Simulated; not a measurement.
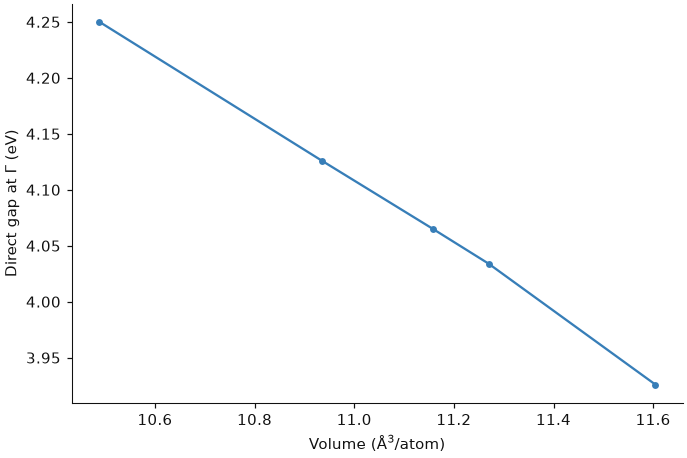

Direct gap at Γ.

System: ZrO₂, space group P4_2/nmc, 6 atoms in the cell. The cell is scaled at fixed shape and fractional positions. At 11.16 Å³/atom, a = 3.596 Å, c = 5.177 Å (tetragonal axes). Computed with an electronic-structure code: PBEsol, built-in PAW set, no spin polarisation, no spin-orbit coupling, 6×6×4 k mesh, 420 eV cutoff.

How does this gap move from 10.49 Å³/atom to 11.60 Å³/atom?

Γ falls by 0.32 eV.

What is the deformation potential dE/d ln V?

A straight line against ln V has a slope of −3.2 eV at Γ.

The values:
| volume | Γ (eV) | pressure (GPa) |
| --- | --- | --- |
| 10.49 Å³/atom | 4.25 | 14.9 |
| 10.93 Å³/atom | 4.13 | 3.0 |
| 11.16 Å³/atom | 4.06 | −2.0 |
| 11.27 Å³/atom | 4.03 | −4.3 |
| 11.60 Å³/atom | 3.93 | −10.6 |

The smallest gap over all k points computed is 4.13, 4.02, 3.96, 3.93 and 3.84 eV in turn; it lies up to 0.12 eV under the lowest value plotted. The PAW data sets were made with another functional. LDA, GGA and most meta-GGA functionals understate gaps. The usual form of ZrO2 is monoclinic.

Time and hardware: 5 timed runs behind this (inputs of 6 atoms) needed 2 to 22 s of wall time each (median 2.2 s), on 2 threads of Intel Xeon Platinum 8488C (Sapphire Rapids). The hosts were shared, so the times are rough. The program was a development build.
